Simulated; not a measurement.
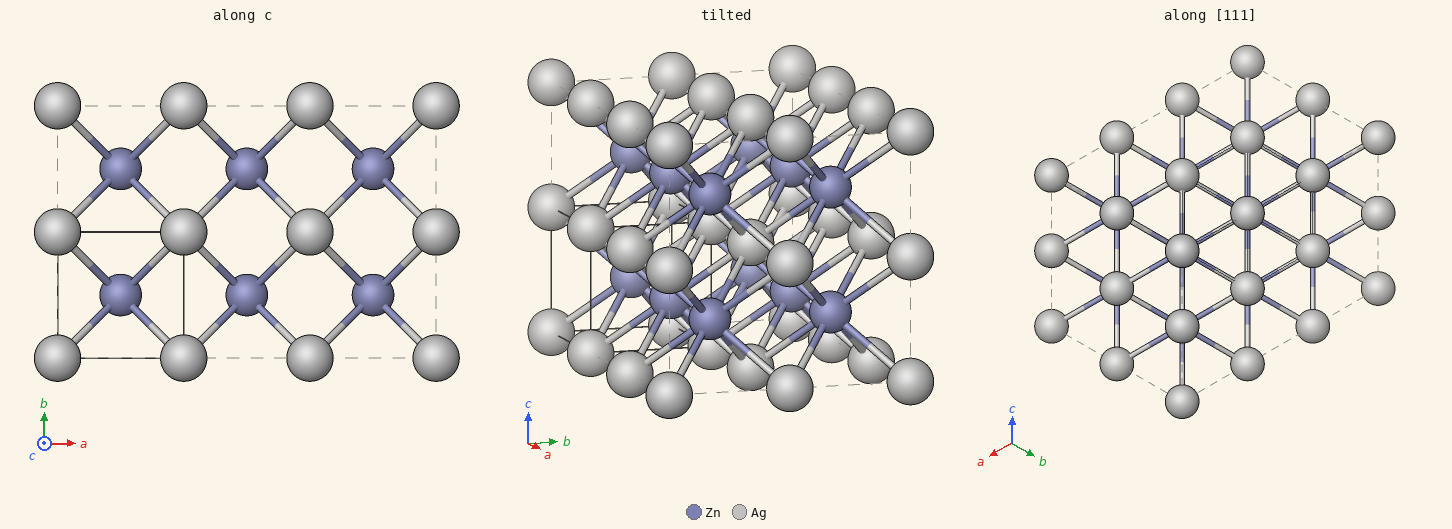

We look at a ball-and-stick model of the crystal along the c axis, slightly off an axis and along [111]. The drawing covers 3×2×2 cells, and the solid lines enclose one conventional unit cell. Cell: a = 3.183 Å, b = 3.183 Å, c = 3.183 Å, α = 90.00°, β = 90.00°, γ = 90.00°.

What structure is drawn here?

- The material is ZnAg.
- Space group: Pm-3m (No. 221). Lattice: primitive cubic.
- Among the common structure types it is caesium chloride (CsCl, B2) type.
- Cell content: 1 Zn, 1 Ag, that is 1 formula unit.
- Zn bonds to eight Ag in a cubic arrangement at about 2.8 Å. Ag is coordinated by eight Zn in a cubic arrangement at about 2.8 Å. Not all metal-metal contacts are counted.
- The bonds build a three-dimensional framework.

The cell started as a structure as deposited in the Crystallography Open Database. Earlier steps of the study may have refined or changed the cell and positions. The program was used for an electronic-structure calculation on it.

The HSE06 single point behind this (2 atoms in its input) took 6.4 min of wall time on 2 threads of Arm Neoverse V1. Command: `dft run input.yaml --threads 2 --pin off --max-ram 5120MiB --backend cpu --events-out ev --progress --plain --runs-dir out`. The host was shared, and the program was a development build.
